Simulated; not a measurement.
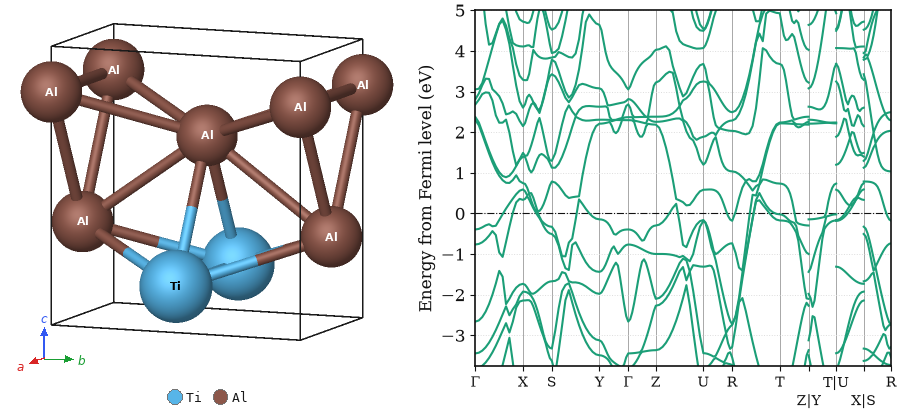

Band structure, beside the structure. Energies are counted from the Fermi level.

The input:

```yaml
crystal:
  lattice:
    - [2.839677, 0.0, 0.0]
    - [0.0, 4.681264, 0.0]
    - [0.0, 0.0, 4.900742]
  atoms:
    - { symbol: Ti, position: [0.0, 0.5, 0.165916] }
    - { symbol: Al, position: [0.0, 0.0, 0.8359] }
    - { symbol: Al, position: [0.5, 0.0, 0.330912] }
    - { symbol: Al, position: [0.5, 0.5, 0.667271] }
hamiltonian:
  xc: lda
  pseudopotentials: { kind: paw }
kpoints:
  mp_grid: { grid: [5, 3, 3] }
  band_path:
    path:
      - [[0.0, 0.0, 0.0], [0.5, 0.0, 0.0], [0.5, 0.5, 0.0], [0.0, 0.5, 0.0], [0.0, 0.0, 0.0], [0.0, 0.0, 0.5], [0.5, 0.0, 0.5], [0.5, 0.5, 0.5], [0.0, 0.5, 0.5], [0.0, 0.0, 0.5]]
      - [[0.0, 0.5, 0.0], [0.0, 0.5, 0.5]]
      - [[0.5, 0.0, 0.5], [0.5, 0.0, 0.0]]
      - [[0.5, 0.5, 0.0], [0.5, 0.5, 0.5]]
    npoints: 14
scf:
  occupations: { method: fermi_dirac, width: 0.05 }
  n_extra_bands: 10
output:
  forces: true
  stress: true
  eigenvalues: true
  fatbands: true
```

System: TiAl3, space group Pmm2, 4 atoms in the cell.

LDA, built-in PAW, no spin polarisation, no spin-orbit coupling, 5×3×3 k mesh, 420 eV cutoff, Fermi-Dirac smearing of 0.05 eV.

> Does this material conduct, going by its bands?

A metal: bands cross the Fermi level along this path.

> Which levels at U lie nearest to the Fermi level?

At U the nearest levels lie 0.16 eV below and 0.58 eV above the Fermi level.

The k mesh is coarse (spacing up to 0.45 Å⁻¹), so the values aren't converged. The PAW data sets were made with another functional. The cell is at −5 GPa in this functional. The cell comes from a database of computed structures, and whether it is the stable form of this composition wasn't checked. Bands are joined in order of energy, so crossings between the computed points show as kinks or gaps. In reduced coordinates of the cell that was run, X is (0.5, 0, 0), S is (0.5, 0.5, 0), Y is (0, 0.5, 0), Z is (0, 0, 0.5), U is (0.5, 0, 0.5), R is (0.5, 0.5, 0.5) and T is (0, 0.5, 0.5).

Cost: the LDA band structure behind this (4 atoms in its input) took 15 s on 2 threads of Arm Neoverse N1, with a peak memory of 0.36 GiB. Launch command: `dft run input.yaml --threads 2 --pin off --max-ram 5632MiB --backend cpu --events-out ev --progress --plain --runs-dir out`. The host was shared, and the program was a development build.
